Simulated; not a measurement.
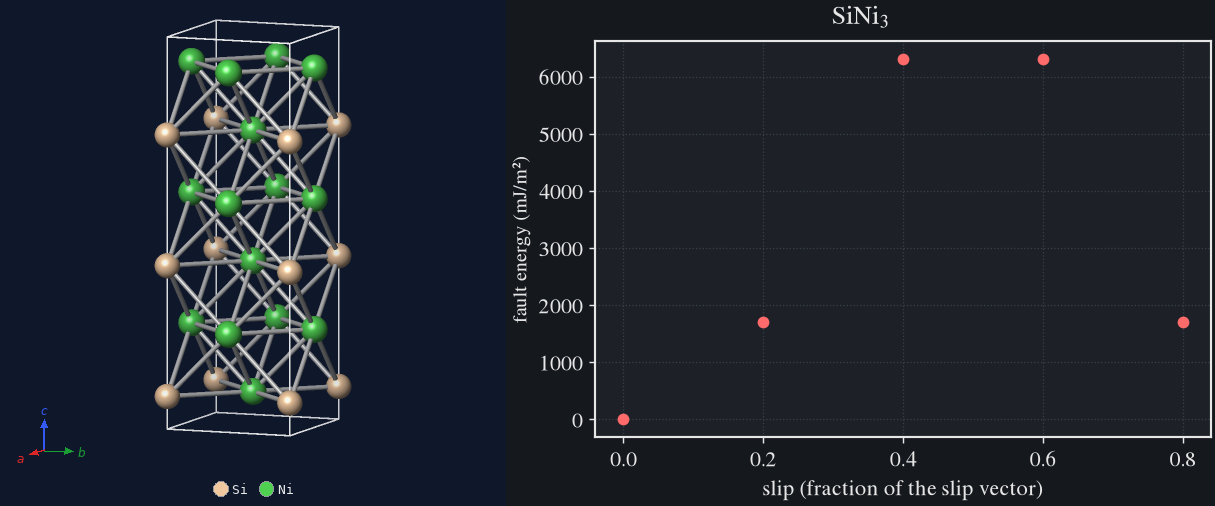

The picture above shows the fault energy against slip for SiNi₃, space group Pm-3m (No. 221). The cell is drawn beside the plot.

Starting cell:
```yaml
crystal:
  lattice:
    - [0.00000, -3.50626, 0.00000]
    - [0.00000, 0.00000, -3.50626]
    - [10.51878, 0.00000, 0.00000]
  atoms:
    - { symbol: Si, position: [0.00000, 0.00000, 0.08333] }
    - { symbol: Si, position: [0.00000, 0.00000, 0.41667] }
    - { symbol: Si, position: [0.00000, 0.00000, 0.75000] }
    - { symbol: Ni, position: [0.50000, 0.50000, 0.75000] }
    - { symbol: Ni, position: [0.50000, 0.50000, 0.08333] }
    - { symbol: Ni, position: [0.50000, 0.50000, 0.41667] }
    - { symbol: Ni, position: [0.00000, 0.50000, 0.91667] }
    - { symbol: Ni, position: [0.00000, 0.50000, 0.25000] }
    - { symbol: Ni, position: [0.00000, 0.50000, 0.58333] }
    - { symbol: Ni, position: [0.50000, 0.00000, 0.91667] }
    - { symbol: Ni, position: [0.50000, 0.00000, 0.25000] }
    - { symbol: Ni, position: [0.50000, 0.00000, 0.58333] }
```

Computed with an electronic-structure code: rigid slide of a crystal across a plane by tilting cell vector c, one fault a cell, unrelaxed, by plane-wave density functional theory with PAW datasets, free energies less that of the undisturbed cell; scalar-relativistic. Level: PBE, no spin polarisation.

```json
{"setting": "wave cutoff", "value": "420 eV"}
{"setting": "k mesh", "value": "13×13×5"}
{"setting": "occupations", "value": "Gaussian"}
{"setting": "smearing width", "value": "0.15 eV"}
{"setting": "k shift", "value": "(0, 0, 0) (mesh steps)"}
{"setting": "start", "value": "relaxed"}
{"setting": "height of the cut", "value": "0 (fraction of cell vector c)"}
{"setting": "slip vector", "value": "(1, 0) (multiples of cell vectors a and b)"}
```

The points at slip 0.6 and 0.8 follow from computed ones by symmetry.

The point at slip 0.1 is left out of the plot. What does the calculation give there?

```
slip (fraction of the slip vector)  fault energy (mJ/m²)
                               0.1                 402.2
```

Note: no spin polarisation, a magnetic state may lie lower.

Timing: 4 of the runs behind this (PBE single point; inputs of 12 atoms) took 18 to 81 s of wall time each, on 2 threads of Intel Xeon 6975P-C (Granite Rapids). Launch command: `dft run input.yaml --threads 2 --pin off --max-ram 5120MiB --backend cpu --events-out ev --progress --plain --runs-dir out`. The hosts were shared with other jobs. The program was a development build.
